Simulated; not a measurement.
## Run report: C8H, geometry relaxation (part 3 of 3)

C8H (slab, 9 atoms in the cell); DFT PBE+D3(BJ), scalar-relativistic, plane waves, PAW, no spin polarisation; cutoff 420 eV, 12×12×1 k-mesh, Gaussian smearing of 0.1 eV. The structure derives from a Materials Project entry. The input holds or restrains some coordinates. It belongs to a series of runs on one base structure; here: H put at a top C site.

Geometry of the input (Å; fractional positions):
```
2.4655  0.0000  0.0000
-1.2328  2.1341  0.0000
0.0000  0.0000  29.1985
C  0.0833  0.1666  0.2911
C  0.4167  0.8334  0.2911
C  0.5833  0.1666  0.4075
C  0.9167  0.8334  0.4075
C  0.0833  0.1666  0.5240
C  0.4167  0.8334  0.5240
C  0.5833  0.1666  0.6404
C  0.9167  0.8334  0.6404
H  0.5833  0.1666  0.6774
```

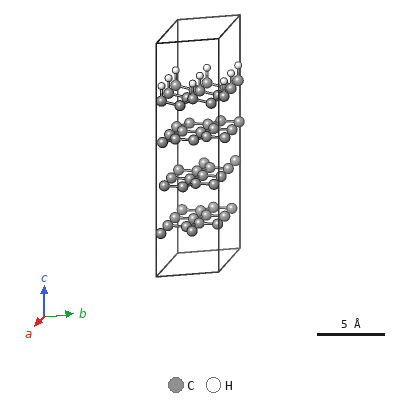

Fig. 1: The geometry at step 9 of the log (ball-and-stick view of the 3 × 2 repeat of the cell, with the vacuum cut short, seen slightly off an axis).

## Trajectory as extended XYZ, continued
```
9
Lattice="2.4655 0.0000 0.0000 -1.2328 2.1341 0.0000 0.0000 0.0000 29.1985" Properties=species:S:1:pos:R:3:forces:R:3 step=3 energy=-2022.46110
C     0.0000    0.3556    8.5000    0.0000   0.0223   0.0027
C     0.0000    1.7786    8.5000    0.0000  -0.0236   0.0005
C     1.2328    0.3556   11.8995    0.0000  -0.0047   0.0149
C     1.2328    1.7786   11.8995    0.0000   0.0015  -0.0003
C     0.0000    0.5660   15.3391    0.0000  -0.0858  -0.1115
C     0.0000    1.9868   15.3285    0.0000   0.1091   0.1702
C     1.2328    0.2202   18.7315    0.0000   0.0049  -2.7701
C     1.2328    1.6434   18.3992    0.0000  -0.0177   0.7510
H     1.2328    0.2208   19.8148    0.0000  -0.0059   1.9431
9
Lattice="2.4655 0.0000 0.0000 -1.2328 2.1341 0.0000 0.0000 0.0000 29.1985" Properties=species:S:1:pos:R:3:forces:R:3 step=4 energy=-2022.56204
C     0.0000    0.3556    8.5000    0.0000   0.0084   0.0006
C     0.0000    1.7786    8.5000    0.0000  -0.0107  -0.0032
C     1.2328    0.3556   11.8995    0.0000  -0.0018  -0.0020
C     1.2328    1.7786   11.8995    0.0000  -0.0033  -0.0294
C     0.0000    0.6942   15.1909    0.0000  -0.0340   0.1233
C     0.0000    2.1163   15.1936    0.0000   0.0477  -0.0140
C     1.2328    0.1428   18.6607    0.0000  -0.0218   0.0132
C     1.2328    1.5653   18.4006    0.0000   0.0198  -0.0595
H     1.2328    0.1431   19.8376    0.0000  -0.0043  -0.0320
9
Lattice="2.4655 0.0000 0.0000 -1.2328 2.1341 0.0000 0.0000 0.0000 29.1985" Properties=species:S:1:pos:R:3:forces:R:3 step=5 energy=-2022.56593
C     0.0000    0.3556    8.5000    0.0000   0.0062   0.0023
C     0.0000    1.7786    8.5000    0.0000  -0.0087  -0.0017
C     1.2328    0.3556   11.8995    0.0000   0.0006   0.0030
C     1.2328    1.7786   11.8995    0.0000  -0.0053  -0.0252
C     0.0000    0.7139   15.2142    0.0000   0.0277   0.0215
C     0.0000    2.1372   15.2109    0.0000  -0.0148   0.0726
C     1.2328    0.1362   18.6430    0.0000   0.0199   0.0101
C     1.2328    1.5595   18.3826    0.0000  -0.0232  -0.0653
H     1.2328    0.1364   19.8191    0.0000  -0.0024  -0.0173
9
Lattice="2.4655 0.0000 0.0000 -1.2328 2.1341 0.0000 0.0000 0.0000 29.1985" Properties=species:S:1:pos:R:3:forces:R:3 step=6 energy=-2022.57365
C     0.0000    0.3556    8.5000    0.0000   0.0019   0.0028
C     0.0000    1.7786    8.5000    0.0000  -0.0042  -0.0008
C     1.2328    0.3556   11.8995    0.0000   0.0013   0.0252
C     1.2328    1.7786   11.8995    0.0000  -0.0034   0.0019
C     0.0000    0.8286   15.3676    0.0000   0.0073   0.0271
C     0.0000    2.2517   15.3684    0.0000  -0.0049  -0.1104
C     1.2328    0.0942   18.4980    0.0000  -0.0323   0.0703
C     1.2328    1.5165   18.2303    0.0000   0.0384   0.0121
H     1.2328    0.0952   19.6734    0.0000  -0.0042  -0.0283
9
Lattice="2.4655 0.0000 0.0000 -1.2328 2.1341 0.0000 0.0000 0.0000 29.1985" Properties=species:S:1:pos:R:3:forces:R:3 step=7 energy=-2022.57706
C     0.0000    0.3556    8.5000    0.0000   0.0023   0.0029
C     0.0000    1.7786    8.5000    0.0000  -0.0048  -0.0012
C     1.2328    0.3556   11.8995    0.0000   0.0021   0.0200
C     1.2328    1.7786   11.8995    0.0000  -0.0048  -0.0075
C     0.0000    0.8413   15.3102    0.0000  -0.0024  -0.0392
C     0.0000    2.2642   15.3052    0.0000   0.0055   0.0359
C     1.2328    0.1006   18.5377    0.0000   0.0333  -0.0032
C     1.2328    1.5241   18.2713    0.0000  -0.0322  -0.0103
H     1.2328    0.1006   19.7118    0.0000   0.0011   0.0026
9
Lattice="2.4655 0.0000 0.0000 -1.2328 2.1341 0.0000 0.0000 0.0000 29.1985" Properties=species:S:1:pos:R:3:forces:R:3 step=8 energy=-2022.57737
C     0.0000    0.3556    8.5000    0.0000   0.0017   0.0030
C     0.0000    1.7786    8.5000    0.0000  -0.0043  -0.0012
C     1.2328    0.3556   11.8995    0.0000   0.0023   0.0191
C     1.2328    1.7786   11.8995    0.0000  -0.0050  -0.0093
C     0.0000    0.8558   15.2990    0.0000   0.0008  -0.0017
C     0.0000    2.2788   15.2962    0.0000   0.0019  -0.0025
C     1.2328    0.1092   18.5211    0.0000  -0.0002  -0.0028
C     1.2328    1.5321   18.2542    0.0000   0.0016  -0.0020
H     1.2328    0.1088   19.6954    0.0000   0.0011  -0.0026
9
Lattice="2.4655 0.0000 0.0000 -1.2328 2.1341 0.0000 0.0000 0.0000 29.1985" Properties=species:S:1:pos:R:3:forces:R:3 step=9 energy=-2022.57780
C     0.0000    0.3556    8.5000    0.0000  -0.0006   0.0032
C     0.0000    1.7786    8.5000    0.0000  -0.0023  -0.0014
C     1.2328    0.3556   11.8995    0.0000   0.0034   0.0150
C     1.2328    1.7786   11.8995    0.0000  -0.0060  -0.0177
C     0.0000    0.9177   15.2560    0.0000   0.0396   0.0009
C     0.0000    2.3415   15.2531    0.0000  -0.0391  -0.0029
C     1.2328    0.1334   18.4592    0.0000  -0.0391  -0.0112
C     1.2328    1.5556   18.1912    0.0000   0.0411   0.0114
H     1.2328    0.1323   19.6330    0.0000   0.0030   0.0026
9
Lattice="2.4655 0.0000 0.0000 -1.2328 2.1341 0.0000 0.0000 0.0000 29.1985" Properties=species:S:1:pos:R:3:forces:R:3 step=10 energy=-2022.57787
C     0.0000    0.3556    8.5000    0.0000  -0.0007   0.0032
C     0.0000    1.7786    8.5000    0.0000  -0.0022  -0.0014
C     1.2328    0.3556   11.8995    0.0000   0.0035   0.0145
C     1.2328    1.7786   11.8995    0.0000  -0.0060  -0.0185
C     0.0000    0.9213   15.2521    0.0000   0.0324   0.0074
C     0.0000    2.3450   15.2495    0.0000  -0.0314  -0.0059
C     1.2328    0.1446   18.4593    0.0000  -0.0378  -0.0103
C     1.2328    1.5668   18.1916    0.0000   0.0396   0.0086
H     1.2328    0.1435   19.6332    0.0000   0.0026   0.0023
9
Lattice="2.4655 0.0000 0.0000 -1.2328 2.1341 0.0000 0.0000 0.0000 29.1985" Properties=species:S:1:pos:R:3:forces:R:3 step=11 energy=-2022.57808
C     0.0000    0.3556    8.5000    0.0000  -0.0012   0.0033
C     0.0000    1.7786    8.5000    0.0000  -0.0017  -0.0015
C     1.2328    0.3556   11.8995    0.0000   0.0040   0.0134
C     1.2328    1.7786   11.8995    0.0000  -0.0061  -0.0208
C     0.0000    0.9470   15.2414    0.0000   0.0026   0.0184
C     0.0000    2.3700   15.2392    0.0000   0.0000  -0.0096
C     1.2328    0.2027   18.4556    0.0000  -0.0296  -0.0002
C     1.2328    1.6250   18.1887    0.0000   0.0311  -0.0041
H     1.2328    0.2020   19.6297    0.0000   0.0009   0.0011
9
Lattice="2.4655 0.0000 0.0000 -1.2328 2.1341 0.0000 0.0000 0.0000 29.1985" Properties=species:S:1:pos:R:3:forces:R:3 step=12 energy=-2022.57827
C     0.0000    0.3556    8.5000    0.0000  -0.0022   0.0034
C     0.0000    1.7786    8.5000    0.0000  -0.0007  -0.0014
C     1.2328    0.3556   11.8995    0.0000   0.0049   0.0129
C     1.2328    1.7786   11.8995    0.0000  -0.0063  -0.0221
C     0.0000    0.9882   15.2355    0.0000  -0.0272   0.0176
C     0.0000    2.4106   15.2332    0.0000   0.0310  -0.0074
C     1.2328    0.2742   18.4492    0.0000  -0.0177   0.0134
C     1.2328    1.6967   18.1832    0.0000   0.0188  -0.0166
H     1.2328    0.2740   19.6236    0.0000  -0.0006   0.0002
9
Lattice="2.4655 0.0000 0.0000 -1.2328 2.1341 0.0000 0.0000 0.0000 29.1985" Properties=species:S:1:pos:R:3:forces:R:3 step=13 energy=-2022.57850
C     0.0000    0.3556    8.5000    0.0000  -0.0038   0.0034
C     0.0000    1.7786    8.5000    0.0000   0.0010  -0.0012
C     1.2328    0.3556   11.8995    0.0000   0.0068   0.0136
C     1.2328    1.7786   11.8995    0.0000  -0.0064  -0.0210
C     0.0000    1.0579   15.2396    0.0000  -0.0471   0.0152
C     0.0000    2.4798   15.2373    0.0000   0.0507  -0.0114
C     1.2328    0.3676   18.4457    0.0000   0.0076   0.0269
C     1.2328    1.7907   18.1802    0.0000  -0.0073  -0.0226
H     1.2328    0.3679   19.6204    0.0000  -0.0014  -0.0030
9
Lattice="2.4655 0.0000 0.0000 -1.2328 2.1341 0.0000 0.0000 0.0000 29.1985" Properties=species:S:1:pos:R:3:forces:R:3 step=14 energy=-2022.57862
C     0.0000    0.3556    8.5000    0.0000  -0.0048   0.0033
C     0.0000    1.7786    8.5000    0.0000   0.0021  -0.0011
C     1.2328    0.3556   11.8995    0.0000   0.0091   0.0130
C     1.2328    1.7786   11.8995    0.0000  -0.0062  -0.0206
C     0.0000    1.1398   15.2399    0.0000  -0.0326  -0.0097
C     0.0000    2.5620   15.2360    0.0000   0.0334   0.0168
C     1.2328    0.4435   18.4501    0.0000   0.0210   0.0140
C     1.2328    1.8668   18.1838    0.0000  -0.0208  -0.0105
H     1.2328    0.4439   19.6247    0.0000  -0.0012  -0.0052
9
Lattice="2.4655 0.0000 0.0000 -1.2328 2.1341 0.0000 0.0000 0.0000 29.1985" Properties=species:S:1:pos:R:3:forces:R:3 step=15 energy=-2022.57869
C     0.0000    0.3556    8.5000    0.0000  -0.0049   0.0033
C     0.0000    1.7786    8.5000    0.0000   0.0023  -0.0010
C     1.2328    0.3556   11.8995    0.0000   0.0091   0.0150
C     1.2328    1.7786   11.8995    0.0000  -0.0063  -0.0173
C     0.0000    1.1434   15.2548    0.0000  -0.0088   0.0015
C     0.0000    2.5662   15.2519    0.0000   0.0088  -0.0044
C     1.2328    0.4331   18.4577    0.0000   0.0134   0.0071
C     1.2328    1.8562   18.1907    0.0000  -0.0131  -0.0012
H     1.2328    0.4332   19.6320    0.0000  -0.0005  -0.0031
```

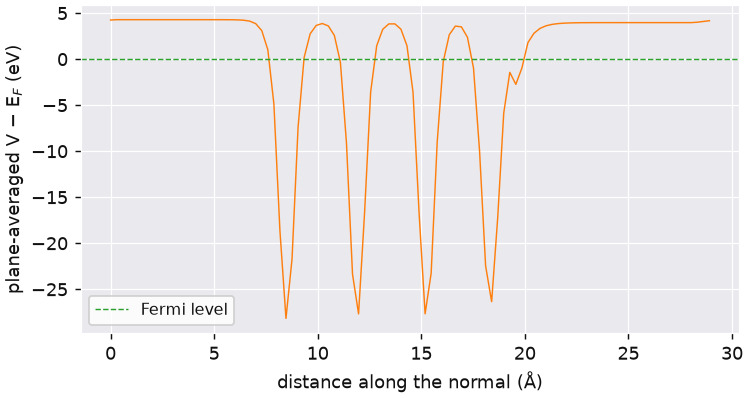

Fig. 2: Plane average of the electrostatic potential energy of an electron across the cell, from the Fermi level. The vacuum level lies 3.97 eV above the Fermi level on the upper side and 4.28 eV on the lower.

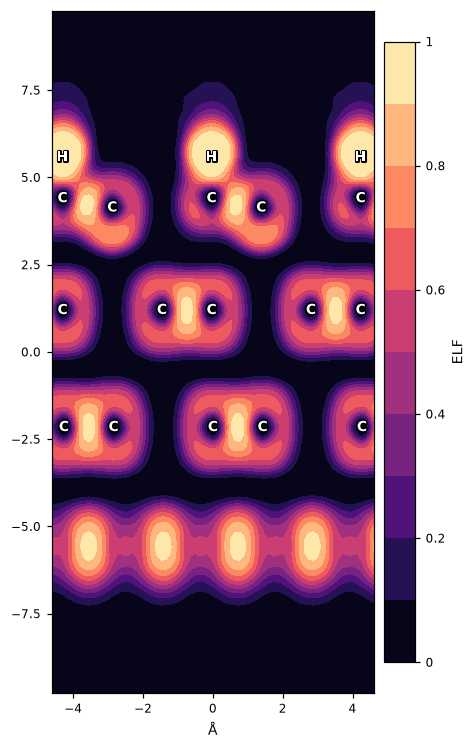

Fig. 3: ELF on the (110) plane of the calculation cell, a cut from vacuum to vacuum. Atoms in the plane: C and H. In a PAW calculation such maps are meaningful between the atoms, not at the nuclei.

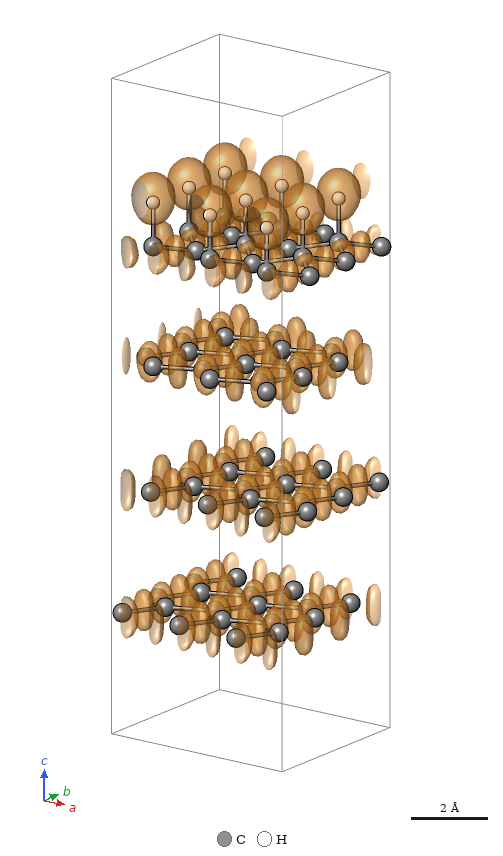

Fig. 4: Isosurface of the ELF at 0.85 (orange), seen slightly off an axis. Core shells and regions of very low density are left out. Sticks mark near contacts. Values along some short contacts: C–H (1.17 Å): the ELF climbs to about 1 towards the hydrogen (a covalent bond by its length).

## Results in brief

- outcome: converged under the restraints of the input
- electrons treated: 33
- free energy: −2022.5787 eV
- work function, top face: 3.97 eV
- work function, bottom face: 4.28 eV
- Fermi energy: 1.172 eV
- gap on the k-point mesh: none (metallic)
- final volume: 153.64 Å³
- work function (upper face): 3.97 eV
- largest force (length of the vector) at the end, held atoms and coordinates included: 0.018 eV/Å
- wall time: 6 min (CPU time 12 min)
- peak memory: 0.5 GiB

## Remarks

Warnings of the run: the exchange-correlation potential is rough where the density is thin.

Hardware used: 2 threads of Intel Xeon at 2.5 GHz (Skylake/Cascade Lake). The host was shared with other jobs. The program was a development build.
